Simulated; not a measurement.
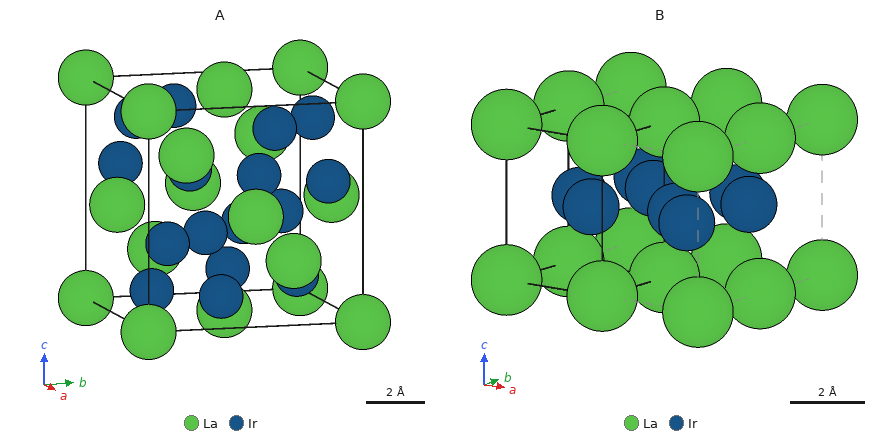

Two structures of LaIr$_{2}$, each relaxed to rest (conventional cells in solid outline, small ones repeated, not to one scale). Method: DFT PBE, scalar-relativistic, plane waves, PAW, without spin polarisation.

**State the structure in each panel.**

A: cubic Laves phase (C15, MgCu₂ type), Fd-3m. B: AlB₂ type, P6/mmm.

**Compare their energies: which is lower?**

A is lower, by 179 meV/atom at this level of theory (energies at zero smearing). Volumes: A 19.3, B 22.9 Å³/atom.

One or both may be structure types tried for this composition rather than known phases.

Run times: of two timed runs behind this (PBE cell relaxation), the shorter took 61 s of wall time and the longer 1.7 min, on one thread of Arm Neoverse N1 or Intel Xeon Platinum 8259CL (Skylake/Cascade Lake). Shared hosts; development build.
